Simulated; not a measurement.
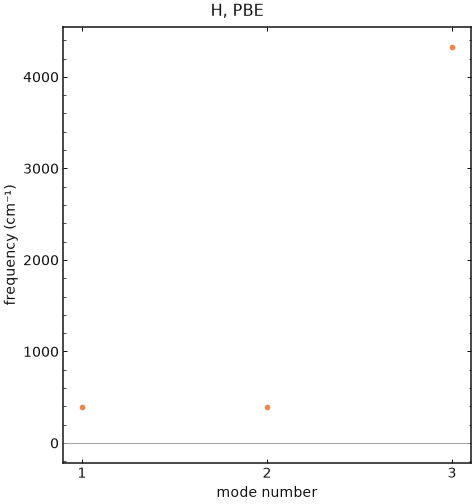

How it was computed, with an electronic-structure code: harmonic phonon frequencies at the zone centre with atoms at rest in the given cell, without the long-range term of polar modes, the three translations left out, imaginary frequencies are negative; plane waves with PAW datasets, Γ-centred k mesh. Level: PBE, no spin polarisation.

- wave cutoff: 420 eV
- k mesh: 8×8×8
- occupations: fixed
- pressure: 32 GPa
- phonon method: linear response

Structure:
```
H
1.0
    -1.07817    1.07817    1.53354
     1.07817   -1.07817    1.53354
     1.07817    1.07817   -1.53354
H
2
Cartesian
  0.0000 0.0000 2.6982
  0.0000 0.0000 0.3689
```

Caption: Zone-centre optical phonon frequencies (the three acoustic modes are left out) for H, space group I4/mmm (No. 139).

No frequency is imaginary, so the structure is stable to these displacements (zone-boundary modes weren't tested here). The highest mode lies at 4325.8 cm⁻¹. The optical modes lie at 395.8 (×2), 4325.8 cm⁻¹.

Note: coarse k mesh; response not fully shown to be converged on the k mesh; weakly bound, no dispersion correction.

Time and hardware: the PBE phonon run behind this needed 24 s on one thread (processor not recorded). The program was a development build.
